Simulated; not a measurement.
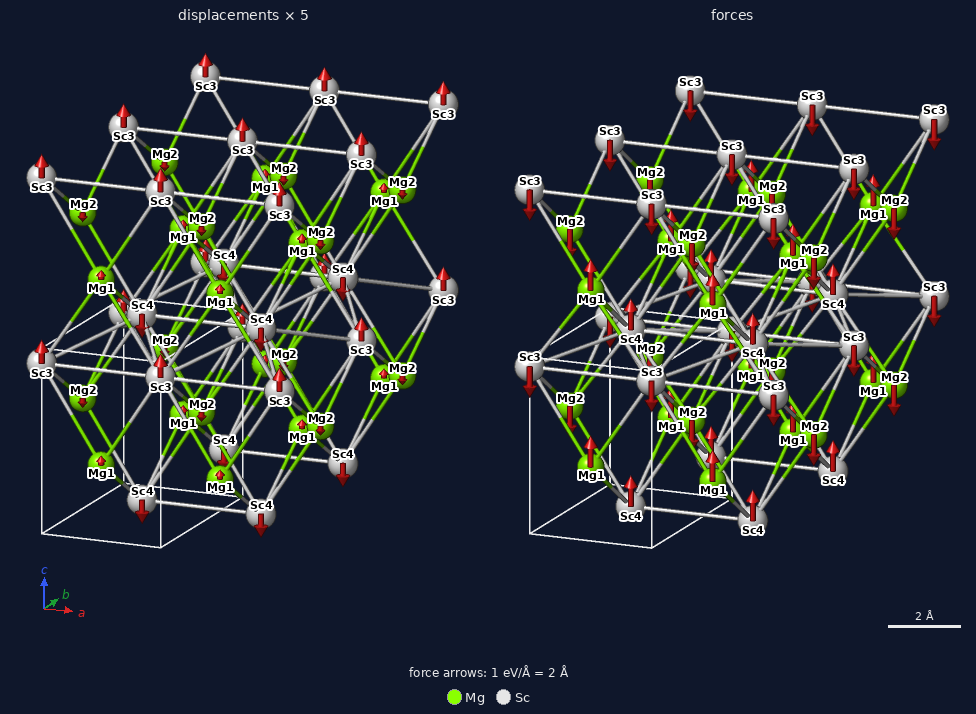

Left: a symmetric starting cell of MgSc (made from another compound by putting Sc in place of Ga), with red arrows for the displacements applied to it (without the part that the change of the cell carries along). Right: the displaced structure with the computed forces. Besides, the cell is strained by +2.6 % along a, −2.0 % along b, −4.8 % along c (volume −4.3 %). The picture is a ball-and-stick view of the cell of the calculation, repeated 2 × 2 × 2 with one cell outlined, seen slightly off an axis.

The calculation used DFT PBE, scalar-relativistic, plane waves, PAW. (plane-wave cutoff 420 eV; k-point mesh 12 × 8 × 8; occupations gaussian; smearing width 0.1 eV; no spin polarisation)

Describe the distortion and the response.

Atoms are displaced by up to 0.14 Å (root mean square over those that move 0.11 Å) relative to the cell: Mg1 0.05 Å along +c, Sc4 0.14 Å along −c. No relaxation follows. The starting cell wasn't computed here and needn't be at equilibrium, so pressure and forces aren't due to the change alone. Near-neighbour distances before and after: Mg–Sc 3.186 → 3.043 Å, Sc–Sc 3.607 → 3.700 Å, Sc–Sc 3.485 → 3.395 Å, Mg–Sc 3.275 → 3.262 Å. The space group stays Pmmn (No. 59). The pressure is −3.0 GPa (not all of it need come from the change, since the unchanged cell can be under pressure at this level too). The principal stresses (compression positive) are 1.0 GPa along c, −2.3 GPa along a, −7.8 GPa along b. The largest forces, 0.46 eV/Å, act on Mg1, Mg2, Sc3 and Sc4; on Mg1 it points along +c. The forces point partly back along the displacements (cosine −0.39).

Time and hardware: the PBE single point behind this (4 atoms in its input) took 16 s on one thread (processor not recorded). The program was a development build.
